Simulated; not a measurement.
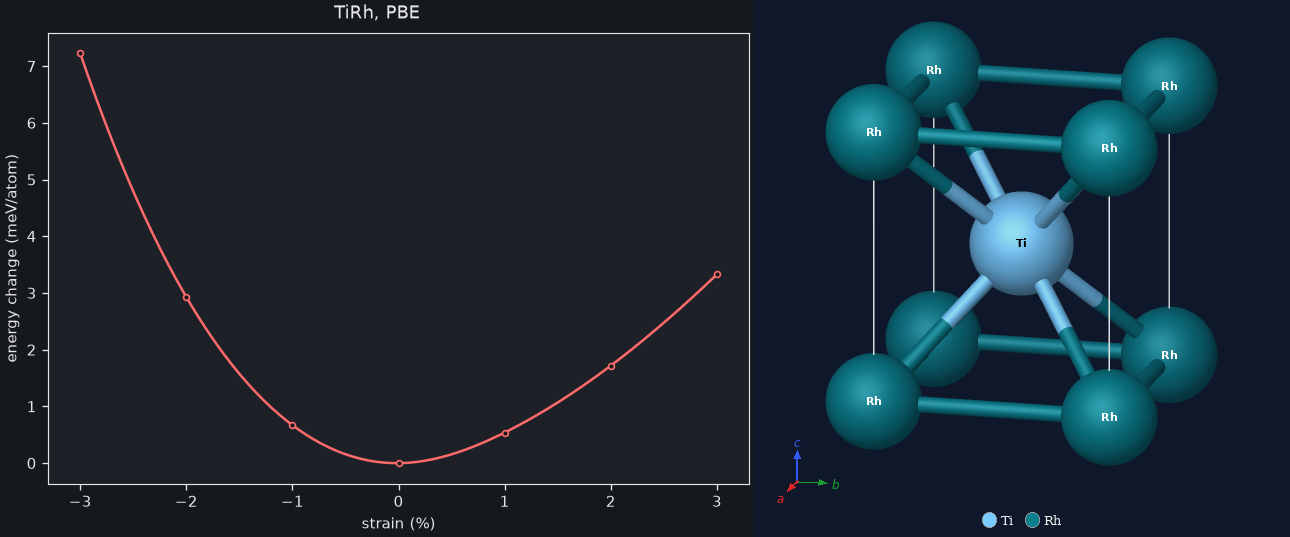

Plotted: energy change against strain for TiRh, space group P4/mmm (No. 123). The cell is drawn beside the plot.

Structure:
```xyz
2
Lattice="2.9660 0.0000 0.0000 0.0000 2.9660 0.0000 0.0000 0.0000 3.4066" Properties=species:S:1:pos:R:3 pbc="T T T"
Ti    1.4830    1.4830    1.7033
Rh    0.0000    0.0000    0.0000
```

Computed with an electronic-structure code: energy, stress and cell of a relaxed crystal along a series of strains, atoms and what the cell freedom names relaxed within the symmetry; stress is positive in compression; plane waves with PAW datasets, Γ-centred k mesh; energies extrapolated to zero smearing. Level: PBE, no spin polarisation.

- wave cutoff: 420 eV
- k mesh: 14×14×12
- occupations: Gaussian
- smearing width: 0.1 eV
- strain kind: uniaxial along a
- cell freedom: lengths b and c free, angles held

From this curve and the settings, what does the calculation give for the volume change, c/a and stress xx at the same points?

The volume change rises from −0.95 % at strain −3 % to 0.54 % at 3 %. The c/a falls from 1.1982 at strain −3 % to 1.0947 at 3 %. The stress xx falls from 5.84 GPa at strain −3 % to −2.38 GPa at 3 %, and changes sign near 0 %.

```json
{"strain (%)": "-3", "volume change (%)": "-0.95", "c/a": "1.1982", "stress xx (GPa)": "5.84"}
{"strain (%)": "-2", "volume change (%)": "-0.59", "c/a": "1.1810", "stress xx (GPa)": "3.55"}
{"strain (%)": "-1", "volume change (%)": "-0.28", "c/a": "1.1648", "stress xx (GPa)": "1.58"}
{"strain (%)": "0", "volume change (%)": "0.00", "c/a": "1.1485", "stress xx (GPa)": "-0.02"}
{"strain (%)": "1", "volume change (%)": "0.22", "c/a": "1.1320", "stress xx (GPa)": "-1.17"}
{"strain (%)": "2", "volume change (%)": "0.38", "c/a": "1.1136", "stress xx (GPa)": "-1.80"}
{"strain (%)": "3", "volume change (%)": "0.54", "c/a": "1.0947", "stress xx (GPa)": "-2.38"}
```

Wall time of the runs with 2 atoms in the input: PBE single point, 5.9 s; PBE cell relaxation (6 runs), 98 s to 2.2 min each. They ran on one thread (processor not recorded). Each time covers all that its run computed. The program was a development build.
